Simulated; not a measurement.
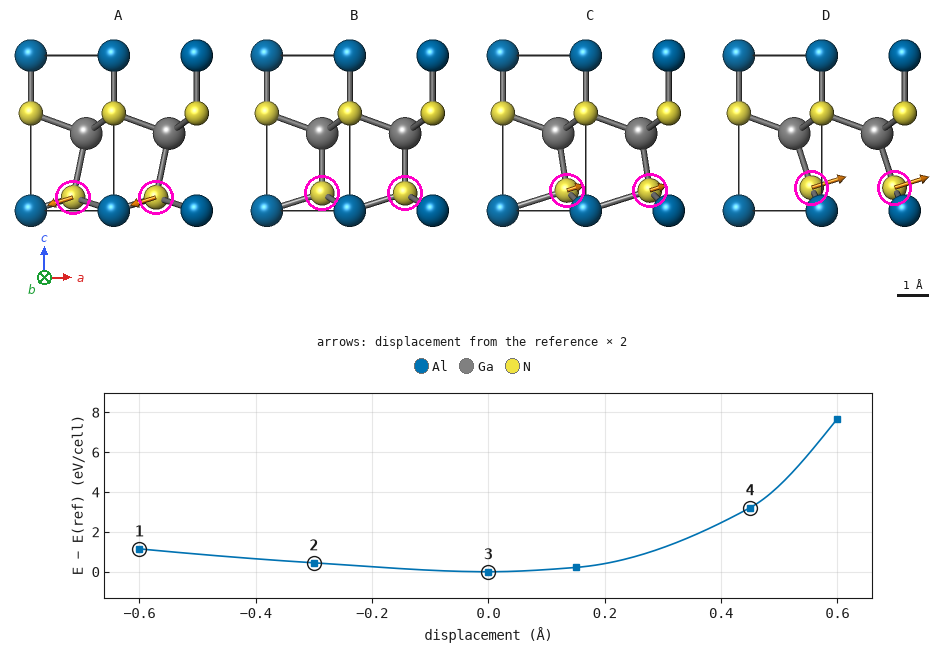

A scan of a crystal of AlGaN$_{2}$ (P3m1): an N atom (one in each cell of 4 atoms) is moved towards the nearest copy of atom 1 (Al) at 1.904 Å, all else fixed. The frames are shuffled; the numbered points of the plot belong to them. The picture is a ball-and-stick view of the cell of the calculation, repeated 2 × 2 × 1 with one cell outlined, seen along the b axis. The ringed atoms are those of the scanned coordinate. Orange arrows: displacements from the reference.

All numbers below come from DFT r2SCAN, scalar-relativistic, plane waves, PAW. Set-up: plane-wave cutoff 500 eV; k-point mesh 12 × 12 × 6; occupations gaussian; smearing width 0.05 eV; no spin polarisation. Energies (free energies at the smearing named) are counted from the relaxed crystal.

Question: Which frame belongs to which numbered point?

Answer: Point 1 is frame D (the displacement −0.60 Å, 1.15 eV/cell); 2 is frame C (the displacement −0.30 Å, 0.45 eV/cell); 3 is frame B (the displacement 0.00 Å, 0.00 eV/cell); 4 is frame A (the displacement 0.45 Å, 3.22 eV/cell). The lowest computed point lies at the displacement 0.00 Å (0.00 eV/cell). At the ends of the scan the energy is 1.15 eV/cell (−0.60 Å) and 7.68 eV/cell (0.60 Å). The well is lopsided: at ±0.60 Å the energy is 6.7 times higher on the positive side. At the highest point the shortest interatomic distance is 1.30 Å, against 1.89 Å in the reference. The distortion takes the space group from P3m1 to Cm.

Timing: 6 of the runs behind this (r2SCAN single point; inputs of 4 atoms) took 4.4 to 85 s of wall time each (median 64 s), on 1 to 2 threads of Intel Xeon 6975P-C (Granite Rapids) or Intel Xeon at 2.5 GHz (Skylake/Cascade Lake). Launch command of the longest: `dft run input.yaml --threads 1 --pin off --max-ram 2560MiB --backend cpu --events-out ev --progress --plain --runs-dir out`. The hosts were shared, so the times are rough. The program was a development build.
